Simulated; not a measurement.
Run report: TaN, single-point calculation (part 2 of 2)

Continued. System: TaN (P-62m, 6 atoms in the cell). Method: DFT PBEsol+U+J, non-collinear, scalar-relativistic, plane waves, PAW, U = 2 eV, J = 0.9 eV on Ta atom 1 d; U = 2 eV, J = 0.9 eV on Ta atom 2 d; U = 2 eV, J = 0.9 eV on Ta atom 3 d; cutoff 420 eV, 4×4×6 k-mesh, Gaussian smearing of 0.05 eV, non-collinear spins. The structure derives from an entry of the Crystallography Open Database. It belongs to a series of runs on one base structure; here: canted directions free.

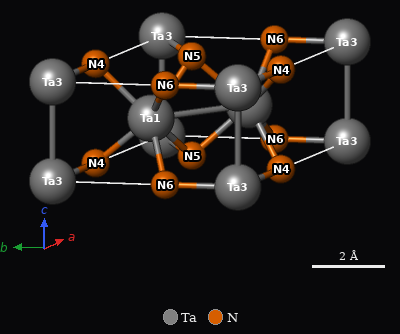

The input geometry (ball-and-stick view of the cell of the calculation, seen at an oblique angle; atoms are numbered from 1 in the order of the input).

## Output, continued
```
  k-point 0: bands = ["-49.7765", "-49.7765", "-49.7310", "-49.7310", "-49.1706", "-49.1706", "-16.6018", "-16.6018", "-16.6018", "-16.6018", "-16.2509", "-16.2509", "-16.2509", "-16.2509", "-16.0563", "-16.0563", "-15.9470", "-15.9470", "-15.8270", "-15.8270", "-15.8270", "-15.8270", "-15.2232", "-15.2232", "1.3174", "1.3174", "4.0782", "4.0782", "4.0782", "4.0782", "10.2129", "10.2129", "13.0591", "13.0591", "13.0591", "13.0591", "13.1054", "13.1054", "13.9145", "13.9145", "13.9145", "13.9145", "14.5945", "14.5945", "14.5945", "14.5945", "15.3861", "15.3861", "16.2872", "16.2872", "17.6855", "17.6855", "18.7214", "18.7214", "18.7214", "18.7214", "20.3176", "20.3176", "20.3176", "20.3176", "21.4220", "21.4220", "21.5591", "21.5591", "21.5591", "21.5591"]
  k-point 1: bands = ["-49.7652", "-49.7652", "-49.7203", "-49.7203", "-49.1616", "-49.1616", "-16.5648", "-16.5648", "-16.5648", "-16.5648", "-16.2813", "-16.2813", "-16.2108", "-16.2108", "-16.2108", "-16.2108", "-16.1484", "-16.1484", "-15.8252", "-15.8252", "-15.8252", "-15.8252", "-15.3958", "-15.3958", "1.8250", "1.8250", "3.9475", "3.9475", "3.9475", "3.9475", "11.1030", "11.1030", "12.6082", "12.6082", "12.6082", "12.6082", "13.3230", "13.3230", "13.7509", "13.7509", "13.7509", "13.7509", "14.2926", "14.2926", "14.4318", "14.4318", "14.4318", "14.4318", "17.3018", "17.3018", "18.0074", "18.0074", "18.0074", "18.0074", "18.8417", "18.8418", "21.1387", "21.1387", "21.1387", "21.1387", "21.6241", "21.6241", "21.6241", "21.6241", "21.8691", "21.8691"]
  k-point 2: bands = ["-49.7422", "-49.7422", "-49.6987", "-49.6987", "-49.1419", "-49.1419", "-16.7076", "-16.7075", "-16.5334", "-16.5334", "-16.4905", "-16.4905", "-16.4905", "-16.4905", "-16.1225", "-16.1225", "-16.1225", "-16.1225", "-15.8296", "-15.8296", "-15.8296", "-15.8296", "-15.7289", "-15.7289", "2.9593", "2.9593", "3.6622", "3.6622", "3.6622", "3.6622", "11.5836", "11.5836", "11.9608", "11.9608", "11.9608", "11.9608", "12.9442", "12.9442", "12.9442", "12.9442", "13.0880", "13.0880", "14.7020", "14.7020", "14.7020", "14.7020", "14.8759", "14.8759", "17.3318", "17.3318", "17.3319", "17.3319", "19.8151", "19.8151", "21.2134", "21.2134", "21.2134", "21.2134", "21.4870", "21.4870", "21.9054", "21.9054", "21.9054", "21.9054", "23.0412", "23.0413"]
  k-point 95: bands = ["-49.7491", "-49.7491", "-49.7344", "-49.7344", "-49.1605", "-49.1605", "-16.6143", "-16.6143", "-16.4807", "-16.4807", "-16.3111", "-16.3111", "-16.2347", "-16.2347", "-16.1940", "-16.1940", "-16.1097", "-16.1097", "-15.8566", "-15.8566", "-15.8414", "-15.8414", "-15.3941", "-15.3940", "2.7016", "2.7016", "3.3364", "3.3364", "3.6980", "3.6980", "11.2923", "11.2923", "11.3610", "11.3610", "12.1404", "12.1404", "13.3270", "13.3270", "13.6755", "13.6755", "13.8777", "13.8777", "14.2666", "14.2666", "14.9622", "14.9622", "15.1473", "15.1473", "16.8566", "16.8566", "17.5988", "17.5988", "17.6534", "17.6535", "20.5398", "20.5398", "20.8509", "20.8509", "21.2710", "21.2710", "21.6183", "21.6183", "22.3168", "22.3168", "22.6639", "22.6640"]
Occupation matrices written to [file]
--- Löwdin populations: 6 sites ---
  site symbol       q [e]
     0     Ta     12.1485
     1     Ta     12.1485
     2     Ta     12.3866
     3      N      5.6755
     4      N      5.6755
     5      N      5.6755
  spilling = 0.005369 (of n_electrons = 54.000000)
--- Occupation matrices: 3 shells (run DFT+U table (all-electron-ortho-atomic); ε = 4.92e-4) ---
  Ta0 d_5D: site group C3h (-6)
  Ta0 d_5D spinor Tr n = 3.6960  λ = 0.313 0.313 0.313 0.313 0.388 0.388 0.388 0.388 0.447 0.447  [4× xz 0.50 E''(1.00) | 4× x2-y2 0.50 E'(1.00) | 2× z2 1.00 A'(1.00)]
  specified occupation → Ta0 d_5D spinor: matrix, ‖Δ‖_F = 1.2423, Tr Δ = -1.5960, displaced = 1.9031, d_λ = 1.1961; orbital distance = 1.4142
  Ta1 d_5D: site group C3h (-6)
  Ta1 d_5D spinor Tr n = 3.6960  λ = 0.313 0.313 0.313 0.313 0.388 0.388 0.388 0.388 0.447 0.447  [4× xz 0.50 E''(1.00) | 4× x2-y2 0.50 E'(1.00) | 2× z2 1.00 A'(1.00)]
  specified occupation → Ta1 d_5D spinor: matrix, ‖Δ‖_F = 1.2423, Tr Δ = -1.5960, displaced = 1.9031, d_λ = 1.1961; orbital distance = 1.4142
  Ta2 d_5D: site group D3h (-6m2)
  Ta2 d_5D spinor Tr n = 3.8098  λ = 0.353 0.353 0.353 0.353 0.360 0.360 0.360 0.360 0.479 0.479  [4× x2-y2 0.50 E'(1.00) | 4× xz 0.50 E''(1.00) | 2× z2 1.00 A1'(1.00)]
  specified occupation → Ta2 d_5D spinor: matrix, ‖Δ‖_F = 1.2704, Tr Δ = -1.7098, displaced = 1.9559, d_λ = 1.1783; orbital distance = 1.4142
  Tr n, λ and their labels are of the run-group-symmetrised matrices; stabiliser: 24 of 24 elements of G0×{1,Θ} up to a turn of all spins (closed), max defect 1.1e-6 at τ = 1.0e-4
```

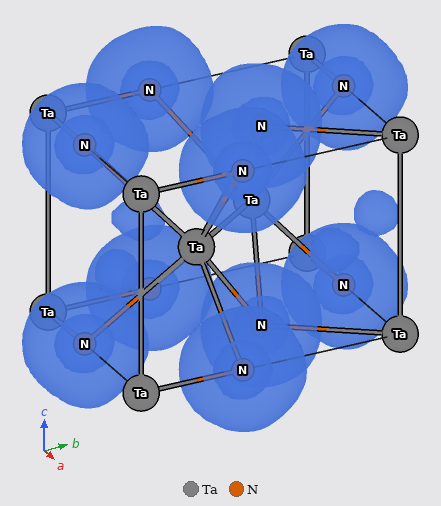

Isosurface of the electron localisation function at 0.65 (blue), seen slightly off an axis. Only the valence region is drawn (cores and ρ < 0.01 e/Å³ removed). Sticks mark near contacts. The outline is the cell set on symmetry axes. Along the contacts the grid gives the following. Ta–N (2.04 Å): the ELF is about 0.30 at the midpoint (a polar contact without a shared pair, in a metal). Ta–Ta (2.91 Å): the ELF is about 0.25 at the midpoint (no localised pair between them). The fields are those of the smooth PAW valence density.

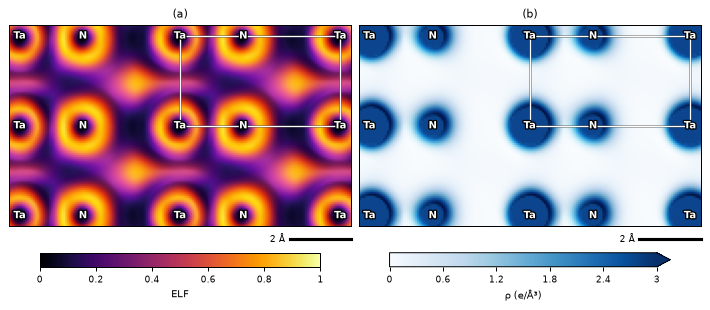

(a) electron localisation function; (b) valence pseudo-density on the (010) plane of the conventional cell. Atoms in the plane: Ta and N. Ta–N (2.04 Å): the density is about 0.87 e/Å³ at the midpoint; the ELF is about 0.30 at the midpoint (no shared pair; the contact is polar). Ta–Ta (2.91 Å): the density is about 0.34 e/Å³ at the midpoint; the ELF is about 0.45 at the midpoint (no localised pair between them). Away from the nuclei the density in this plane falls to 0.12 e/Å³ at its lowest.  The strong features right at Ta lie inside the PAW spheres (semicore, d or f shells) and say nothing about bonding.

The run was set up as follows.

## Input file
```yaml
crystal:
  lattice:
    - [5.19600015, 0.0, 0.0]
    - [-2.59800008, 4.49986813, 0.0]
    - [0.0, 0.0, 2.9109996]
  atoms:
    - { symbol: Ta, position: [0.3333333333, 0.6666666667, 0.5], spin: 2.0, spin_axis: [0.0, 0.0, 1.0] }
    - { symbol: Ta, position: [0.6666666667, 0.3333333333, 0.5], spin: 2.0, spin_axis: [0.866025, 0.0, -0.5] }
    - { symbol: Ta, position: [0.0, 0.0, 0.0], spin: 2.0, spin_axis: [0.0, 0.0, 1.0] }
    - { symbol: "N", position: [0.39285, 0.0, 0.0] }
    - { symbol: "N", position: [0.60715, 0.60715, 0.0] }
    - { symbol: "N", position: [0.0, 0.39285, 0.0] }
basis:
  ecutwfc: 420
  ecutrho_ratio: 4
kpoints:
  mp_grid: { grid: [4, 4, 6] }
hamiltonian:
  xc: pbesol
  hubbard:
    sites:
      - { site: 0, l: d, u: 2.0, j: 0.9, starting_ns: [{ occupation_matrix: s0 }] }
      - { site: 1, l: d, u: 2.0, j: 0.9, starting_ns: [{ occupation_matrix: s1 }] }
      - { site: 2, l: d, u: 2.0, j: 0.9, starting_ns: [{ occupation_matrix: s2 }] }
    occupation_matrices:
      s0:
        spinor_matrix:
          - [[0.97, 0.0], [0.0, 0.0], [0.0, 0.0], [0.0, 0.0], [0.0, 0.0], [0.0, 0.0], [0.0, 0.0], [0.0, 0.0], [0.0, 0.0], [0.0, 0.0]]
          - [[0.0, 0.0], [0.02, 0.0], [0.0, 0.0], [0.0, 0.0], [0.0, 0.0], [0.0, 0.0], [0.0, 0.0], [0.0, 0.0], [0.0, 0.0], [0.0, 0.0]]
          - [[0.0, 0.0], [0.0, 0.0], [0.02, 0.0], [0.0, 0.0], [0.0, 0.0], [0.0, 0.0], [0.0, 0.0], [0.0, 0.0], [0.0, 0.0], [0.0, 0.0]]
          - [[0.0, 0.0], [0.0, 0.0], [0.0, 0.0], [0.02, 0.0], [0.0, 0.0], [0.0, 0.0], [0.0, 0.0], [0.0, 0.0], [0.0, 0.0], [0.0, 0.0]]
          - [[0.0, 0.0], [0.0, 0.0], [0.0, 0.0], [0.0, 0.0], [0.97, 0.0], [0.0, 0.0], [0.0, 0.0], [0.0, 0.0], [0.0, 0.0], [0.0, 0.0]]
          - [[0.0, 0.0], [0.0, 0.0], [0.0, 0.0], [0.0, 0.0], [0.0, 0.0], [0.02, 0.0], [0.0, 0.0], [0.0, 0.0], [0.0, 0.0], [0.0, 0.0]]
          - [[0.0, 0.0], [0.0, 0.0], [0.0, 0.0], [0.0, 0.0], [0.0, 0.0], [0.0, 0.0], [0.02, 0.0], [0.0, 0.0], [0.0, 0.0], [0.0, 0.0]]
          - [[0.0, 0.0], [0.0, 0.0], [0.0, 0.0], [0.0, 0.0], [0.0, 0.0], [0.0, 0.0], [0.0, 0.0], [0.02, 0.0], [0.0, 0.0], [0.0, 0.0]]
          - [[0.0, 0.0], [0.0, 0.0], [0.0, 0.0], [0.0, 0.0], [0.0, 0.0], [0.0, 0.0], [0.0, 0.0], [0.0, 0.0], [0.02, 0.0], [0.0, 0.0]]
          - [[0.0, 0.0], [0.0, 0.0], [0.0, 0.0], [0.0, 0.0], [0.0, 0.0], [0.0, 0.0], [0.0, 0.0], [0.0, 0.0], [0.0, 0.0], [0.02, 0.0]]
      s1:
        spinor_matrix:
          - [[0.2575, 0.0], [0.0, 0.0], [0.0, 0.0], [0.0, 0.0], [0.0, 0.0], [0.41136, 0.0], [0.0, 0.0], [0.0, 0.0], [0.0, 0.0], [0.0, 0.0]]
          - [[0.0, 0.0], [0.02, 0.0], [0.0, 0.0], [0.0, 0.0], [0.0, 0.0], [0.0, 0.0], [0.0, 0.0], [0.0, 0.0], [0.0, 0.0], [0.0, 0.0]]
          - [[0.0, 0.0], [0.0, 0.0], [0.02, 0.0], [0.0, 0.0], [0.0, 0.0], [0.0, 0.0], [0.0, 0.0], [0.0, 0.0], [0.0, 0.0], [0.0, 0.0]]
          - [[0.0, 0.0], [0.0, 0.0], [0.0, 0.0], [0.02, 0.0], [0.0, 0.0], [0.0, 0.0], [0.0, 0.0], [0.0, 0.0], [0.0, 0.0], [0.0, 0.0]]
          - [[0.0, 0.0], [0.0, 0.0], [0.0, 0.0], [0.0, 0.0], [0.2575, 0.0], [0.0, 0.0], [0.0, 0.0], [0.0, 0.0], [0.0, 0.0], [0.41136, 0.0]]
          - [[0.41136, 0.0], [0.0, 0.0], [0.0, 0.0], [0.0, 0.0], [0.0, 0.0], [0.7325, 0.0], [0.0, 0.0], [0.0, 0.0], [0.0, 0.0], [0.0, 0.0]]
          - [[0.0, 0.0], [0.0, 0.0], [0.0, 0.0], [0.0, 0.0], [0.0, 0.0], [0.0, 0.0], [0.02, 0.0], [0.0, 0.0], [0.0, 0.0], [0.0, 0.0]]
          - [[0.0, 0.0], [0.0, 0.0], [0.0, 0.0], [0.0, 0.0], [0.0, 0.0], [0.0, 0.0], [0.0, 0.0], [0.02, 0.0], [0.0, 0.0], [0.0, 0.0]]
          - [[0.0, 0.0], [0.0, 0.0], [0.0, 0.0], [0.0, 0.0], [0.0, 0.0], [0.0, 0.0], [0.0, 0.0], [0.0, 0.0], [0.02, 0.0], [0.0, 0.0]]
          - [[0.0, 0.0], [0.0, 0.0], [0.0, 0.0], [0.0, 0.0], [0.41136, 0.0], [0.0, 0.0], [0.0, 0.0], [0.0, 0.0], [0.0, 0.0], [0.7325, 0.0]]
      s2:
        spinor_matrix:
          - [[0.97, 0.0], [0.0, 0.0], [0.0, 0.0], [0.0, 0.0], [0.0, 0.0], [0.0, 0.0], [0.0, 0.0], [0.0, 0.0], [0.0, 0.0], [0.0, 0.0]]
          - [[0.0, 0.0], [0.02, 0.0], [0.0, 0.0], [0.0, 0.0], [0.0, 0.0], [0.0, 0.0], [0.0, 0.0], [0.0, 0.0], [0.0, 0.0], [0.0, 0.0]]
          - [[0.0, 0.0], [0.0, 0.0], [0.97, 0.0], [0.0, 0.0], [0.0, 0.0], [0.0, 0.0], [0.0, 0.0], [0.0, 0.0], [0.0, 0.0], [0.0, 0.0]]
          - [[0.0, 0.0], [0.0, 0.0], [0.0, 0.0], [0.02, 0.0], [0.0, 0.0], [0.0, 0.0], [0.0, 0.0], [0.0, 0.0], [0.0, 0.0], [0.0, 0.0]]
          - [[0.0, 0.0], [0.0, 0.0], [0.0, 0.0], [0.0, 0.0], [0.02, 0.0], [0.0, 0.0], [0.0, 0.0], [0.0, 0.0], [0.0, 0.0], [0.0, 0.0]]
          - [[0.0, 0.0], [0.0, 0.0], [0.0, 0.0], [0.0, 0.0], [0.0, 0.0], [0.02, 0.0], [0.0, 0.0], [0.0, 0.0], [0.0, 0.0], [0.0, 0.0]]
          - [[0.0, 0.0], [0.0, 0.0], [0.0, 0.0], [0.0, 0.0], [0.0, 0.0], [0.0, 0.0], [0.02, 0.0], [0.0, 0.0], [0.0, 0.0], [0.0, 0.0]]
          - [[0.0, 0.0], [0.0, 0.0], [0.0, 0.0], [0.0, 0.0], [0.0, 0.0], [0.0, 0.0], [0.0, 0.0], [0.02, 0.0], [0.0, 0.0], [0.0, 0.0]]
          - [[0.0, 0.0], [0.0, 0.0], [0.0, 0.0], [0.0, 0.0], [0.0, 0.0], [0.0, 0.0], [0.0, 0.0], [0.0, 0.0], [0.02, 0.0], [0.0, 0.0]]
          - [[0.0, 0.0], [0.0, 0.0], [0.0, 0.0], [0.0, 0.0], [0.0, 0.0], [0.0, 0.0], [0.0, 0.0], [0.0, 0.0], [0.0, 0.0], [0.02, 0.0]]
    ns_hold: { iters: 8 }
scf:
  occupations: { method: gaussian, width: 0.05 }
  lower_state_search: "off"
  max_iter: 150
output:
  forces: true
  stress: true
  eigenvalues: true
  populations: true
  hubbard: { sites: [{ site: 0, l: d }, { site: 1, l: d }, { site: 2, l: d }] }
  write_density: true
  write_potential: true
  elf: true
  volumetric_format: npy
magnetization:
  noncollinear: true
  spin_orbit: false
```

Launched with:
```bash
dft run input.yaml --threads 4 --pin off --max-ram 6144MiB --backend cpu --events-out ev --progress --plain --runs-dir out
```

## Summary

```csv
quantity,value
outcome,converged
space group (tolerance 0.01 Å),P-62m (189)
electrons treated,54
free energy,−30559.1004 eV
Fermi energy,19.722 eV
gap on the k-point mesh,none (metallic)
net moment of the cell,0.00 μB
integrated absolute moment,0.00 μB
pressure,−2.81 GPa
largest force (length of the vector),0.015 eV/Å
hardware,"4 threads of AMD EPYC (Zen 5), 64 GiB of memory available, shared host"
wall time,30 s (CPU time 1.9 min)
peak memory,1.1 GiB
```

## Notes

The program warns: starting moments were lost or changed; the typed occupations were not kept.
